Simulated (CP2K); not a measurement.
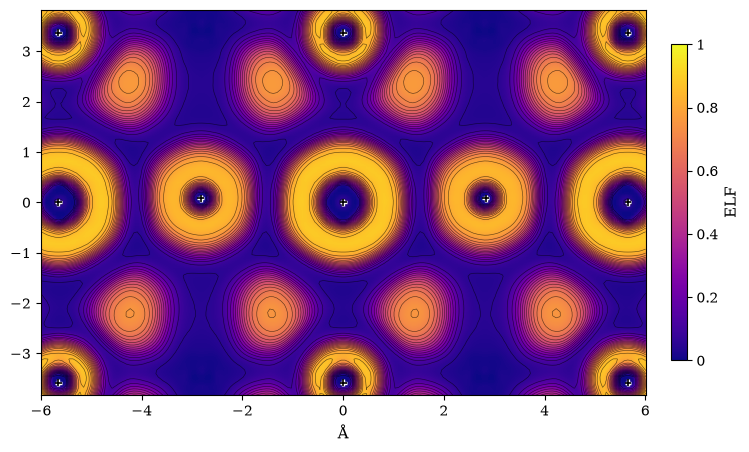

The electron localisation function on a plane through atoms (crosses mark nuclei in the plane).

Computed with Kohn-Sham DFT of a periodic cell, PBE, GTH-PBE with UZH-TZVP basis in CP2K.

Candidates:
A. HgSe, a = 5.81 Å, b = 5.81 Å, c = 5.81 Å, α = 90.00°, β = 90.00°, γ = 90.00°. Space group Fm-3m; a cell that goes back to a database of computed crystals (as listed there, or changed since), not necessarily the ambient phase.
B. SnS, a = 6.53 Å, b = 6.53 Å, c = 6.53 Å, α = 90.00°, β = 90.00°, γ = 90.00°. Space group F-43m; a cell that goes back to a database of computed crystals (as listed there, or changed since), not necessarily the ambient phase.
C. BaTiO3, a = 5.65 Å, b = 5.65 Å, c = 6.96 Å, α = 90.00°, β = 90.00°, γ = 120.00°. Space group R3m; computed pressure about 7 GPa in this cell.

Q: Which candidate gave the map?

A: Candidate C: BaTiO3 on the (100) plane of the conventional cell, which holds Ba, Ti and O. Ba–O (2.83 Å): the ELF is about 0.10 at the midpoint: a closed-shell, largely ionic contact.

Time and hardware: 3 timed runs behind this (PBE single point; inputs of 2 to 5 atoms) took 16 to 98 s of wall time each, on 1 to 2 threads or MPI ranks of various AMD EPYC, Arm Neoverse and Intel Xeon processors. Launch command of the longest: `OMP_NUM_THREADS=1 mpirun -n 2 cp2k.psmp -i batio3_scf.inp -o batio3_scf.out`. The hosts were shared with other jobs.
